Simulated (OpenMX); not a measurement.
# Energy of HfN along an even scaling of the cell

System: HfN (Fm-3m, 2 atoms in the cell).
Method: Kohn-Sham DFT of a periodic cell, PBE, OpenMX 2013 PBE set, no spin polarisation (OpenMX 3.8.5).

The 7 runs differ only in the geometry, by an even scaling of the cell at fixed fractional positions. The structure derives from an entry of the Crystallography Open Database.

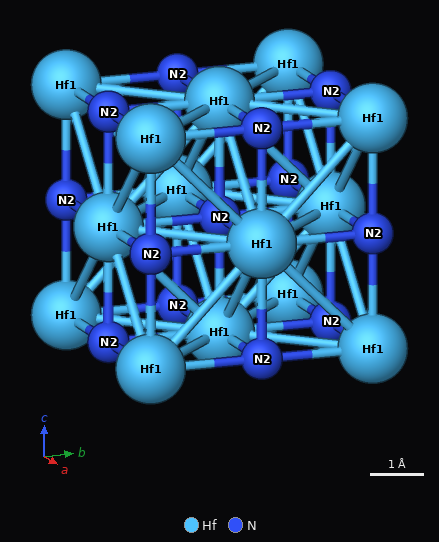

Figure 1. The structure of run 4 (ball-and-stick view of the cell 4 times as large as that of the calculation, set on its symmetry axes, seen slightly off an axis; atoms are numbered from 1 in the order of the input). An atom can appear more than once, as a periodic image.

### Input of run 4
```
System.CurrrentDirectory             ./
System.Name                          HfN
DATA.PATH                            ./DFT_DATA13
level.of.stdout                      1
level.of.fileout                     0
Species.Number                       2
<Definition.of.Atomic.Species
  Hf  Hf7.0-s3p2d2f1         Hf_PBE13
  N   N6.0-s2p2d1            N_PBE13
Definition.of.Atomic.Species>

Atoms.Number                         2
Atoms.SpeciesAndCoordinates.Unit     FRAC
<Atoms.SpeciesAndCoordinates
    1  Hf    0.0000000000    0.0000000000    0.0000000000   6.000  6.000
    2  N     0.5000000000    0.5000000000    0.5000000000   2.500  2.500
Atoms.SpeciesAndCoordinates>

Atoms.UnitVectors.Unit               Ang
<Atoms.UnitVectors
     0.0000000000    2.2560000000    2.2560000000
     2.2560000000    0.0000000000    2.2560000000
     2.2560000000    2.2560000000    0.0000000000
Atoms.UnitVectors>

scf.XcType                           GGA-PBE
scf.SpinPolarization                 off
scf.ElectronicTemperature            580.226
scf.energycutoff                     400.0
scf.maxIter                          100
scf.EigenvalueSolver                 band
scf.Kgrid                            11 11 11
scf.Mixing.Type                      rmm-diisk
scf.Init.Mixing.Weight               0.05
scf.Min.Mixing.Weight                0.001
scf.Max.Mixing.Weight                0.3
scf.Mixing.History                   25
scf.Mixing.StartPulay                8
scf.criterion                        1.0e-8
MD.Type                              nomd
```

Command:
```bash
openmx HfN.dat -nt 1 > HfN.std
```

Run 5 has the same physical settings and fractional positions; its lattice vectors (Å) are:
```
   0.000000    2.270941    2.270941
   2.270941    0.000000    2.270941
   2.270941    2.270941    0.000000
```

### Results, with one run withheld

```tsv
run	volume per atom (Å³)	free energy per atom, from the lowest run given (meV)
1	10.793	64.24
2	11.023	32.91
3	11.252	11.76
4	11.482	0.00
5	11.712	?
6	11.941	0.73
7	12.171	11.67
```

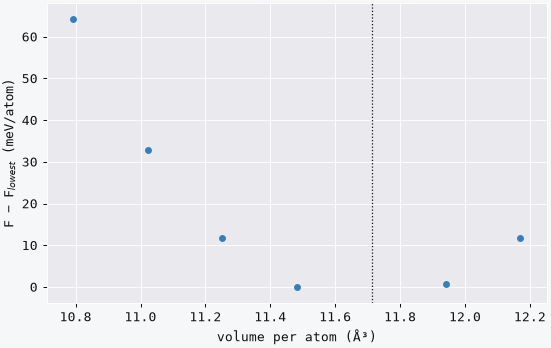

Figure 2. Free energy per atom of the runs given; the dotted line marks run 5.

Fit the runs given and predict run 5.

A cubic polynomial in V^(−2/3) (the Birch–Murnaghan form), fitted to the 6 runs given, misses them by at most 0.07 meV per atom. With x = V^(−2/3) − 0.19712 Å⁻², it reads F = 2.0589 + 3605.8 x + 5.9203e+05 x² + 3.0654e+05 x³ (meV per atom). At run 5 it gives −3.42 meV per atom, and the run itself gives −3.36. The fit has its minimum at 11.697 Å³ per atom, where V d²F/dV² gives 270 GPa: the bulk modulus at this level, since symmetry fixes the shape and the positions.

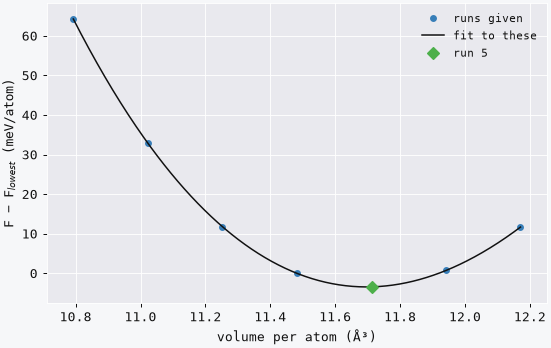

Figure 3. The fit and the withheld run.

### Some lines of the output (run 5)
```
[...]
  Cell_Volume =    158.068000875493 (Bohr^3)
        Total energy (Hartree) at MD = 1
   kloop=0
   kloop=1
   kloop=665
```

Notes: Spin–orbit coupling is left out, which matters for Hf. The cell holds an odd number of electrons but the run has no spin polarisation. With a small basis of atomic orbitals these values can differ much from converged plane-wave results.

Cost: 7 timed runs behind this (PBE single point; inputs of 2 atoms) took 1.7 to 7.3 min of wall time each (median 2.1 min), on one thread of Arm Neoverse V2 or Intel Xeon Platinum 8259CL (Skylake/Cascade Lake). The hosts were shared, so the times are rough.
